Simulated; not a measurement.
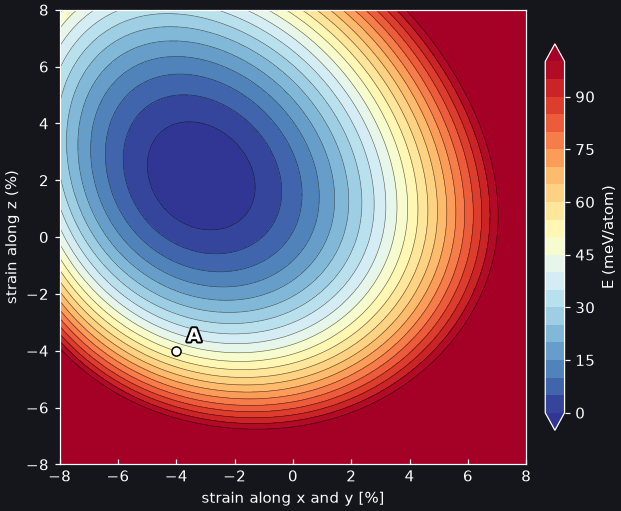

CaH2O2 (P-3m1, No. 164; 5 atoms in the cell). The cell is strained homogeneously, by one strain along x and y and another along z, with fractional coordinates fixed (x along [1 0 0], z along [0 0 1] of the conventional cell). First axis: strain along x and y. Second axis: strain along z. The scan uses a 5 × 5 grid. Points are written as (first, second). All energies are given in meV/atom relative to the lowest grid point. The reference cell is the one listed in the database, not relaxed at this level. Computed with DFT LDA, scalar-relativistic, plane waves, PAW. Settings: cutoff 420 eV, k-mesh 9×9×6 in the order of the run's cell vectors, gaussian smearing 0.05 eV, no spin polarisation.

Drawn: filled contours, one colour for all values above the top of the scale, the point A. Between grid points the surface is interpolated.

Q: Which way does the force act at A, and how strong is it?

A: A, at (−4 %, −4 %), is not a stationary point. The computed force is 6.1 meV/atom for each 1 % towards larger values of strain along x and y and 18 meV/atom for each 1 % towards larger values of strain along z.
